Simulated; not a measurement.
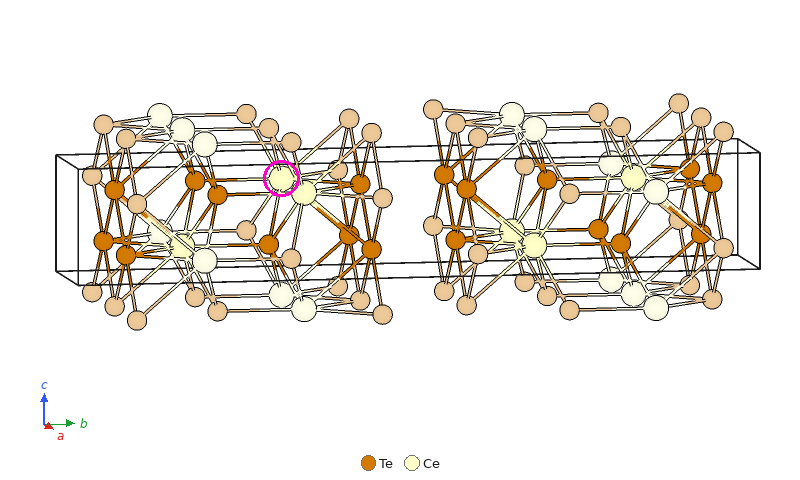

The image is a ball-and-stick drawing of a crystal, viewed slightly off an axis. The wireframe shows the drawn cell (a repeat of the simulation cell). Neighbours across the faces are drawn wherever a bond reaches them, in fainter colours.

Cell dimensions are a = 4.37 Å, b = 25.97 Å, c = 4.38 Å, α = 90.00°, β = 90.00°, γ = 90.00°.

The composition is CeTe₃.

**In how many dimensions do the bonds extend?**

The contacts within bonding distance build CeTe3 layers parallel to (010).

**Identify the circled atom and its coordination.**

It is a cerium atom, bonded to nine Te at about 3.2 to 3.4 Å.

Its origin is a structure as deposited in the Crystallography Open Database. Earlier steps of the study may have refined or changed the cell and positions. It was set up as input for a calculation with the program.

Timing: the run behind this (8 atoms in its input) was stopped at its time limit after 4.8 min of wall time on 2 threads (processor not recorded). The program was a development build.
